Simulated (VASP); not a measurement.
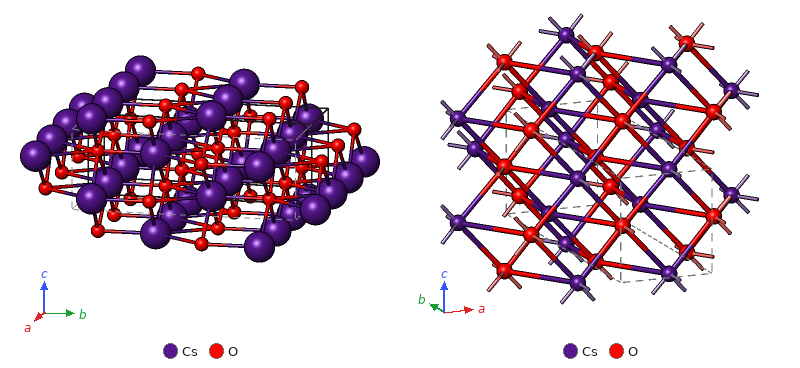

Left: the structure. Right: its underlying net. Nodes are coloured by element. Edges to nodes outside the piece are drawn as stubs.

The compound is CsO (space group Cmcm, No. 63), taken as a cell listed in the Materials Project, as set up for an electronic-structure calculation.

Bonds are taken as Cs–O below 4.1 Å; no other contact counts. Simplification: prune 0- and 1-connected atoms, fold 2-connected ones into links.

The result is a uninodal 7-connected, three-periodic net: Cs and O are 7-connected nodes. It is a single net, without interpenetration.

```
    node  links  point symbol  coordination sequence
Cs and O      7      4^17.6^4     7 22 47 82 127 182
```

The PBE single point behind this (4 atoms in its input) took 4.3 min on one MPI rank of Intel Xeon Platinum 8488C (Sapphire Rapids). The command was `mpirun -np 1 vasp_std > vasp.out`. The host was shared, so the time is rough.
